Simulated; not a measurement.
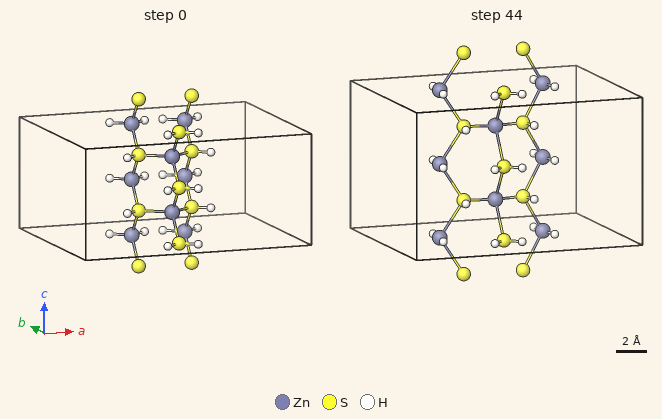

The structure of a wire of composition Zn3H8S3 before (left) and after (right) a relaxation, at one scale.

Style: ball-and-stick. Shown: the 2 repeat of the cell, with the vacuum cut short, from a free direction.

Case: wire along [1 1 0], 6 atoms a period, capped with H.

All numbers below come from an electronic-structure code, DFT PBE, scalar-relativistic, plane waves, PAW. Settings: plane-wave cutoff 420 eV; k-point mesh 1 × 1 × 9; occupations gaussian; smearing width 0.05 eV; no spin polarisation; cell relaxed at fixed a, b, alpha, beta, gamma; force threshold 0.02 eV/Å; at most 45 steps.

Summarise the run.

The relaxation stopped without meeting its thresholds, so the last structure isn't shown to be converged. After 38 accepted moves (44 points after the start) the energy has fallen by 3.168 eV per cell of the calculation. Largest force component: 1.2 eV/Å at the start, 0.037 eV/Å at the end. The line search rejected the trial steps at points 9, 27, 37, 39 of the run, counted from 0. At 2 points the geometry stayed and the basis and grid were re-selected for the new cell (energy shift of 57.4 meV per cell of the calculation at most each time). The largest moves relative to the centre of the atoms, 3.00 Å, are those of H atoms. Largest moves by element: H 3.00 Å, Zn 1.86 Å, S 1.22 Å. Along the periodic axis the drawn cell goes c 7.698 → 10.201 Å (+32.5 %). Some distances before and after: S–Zn 2.357 → 3.043 Å, S–Zn 2.357 → 2.187 Å, H–Zn 1.550 → 1.534 Å. Among the angles between lasting bonds that change: H–Zn–H 109.5° → 171.8°, S–Zn–S 109.5° → 159.5°, H–S–H 109.5° → 93.5°. The run took 7 min on 4 threads of Intel(R) Xeon(R) Platinum 8375C CPU @ 2.90GHz (Ice Lake), on a shared host, peak memory 1.7 GiB.
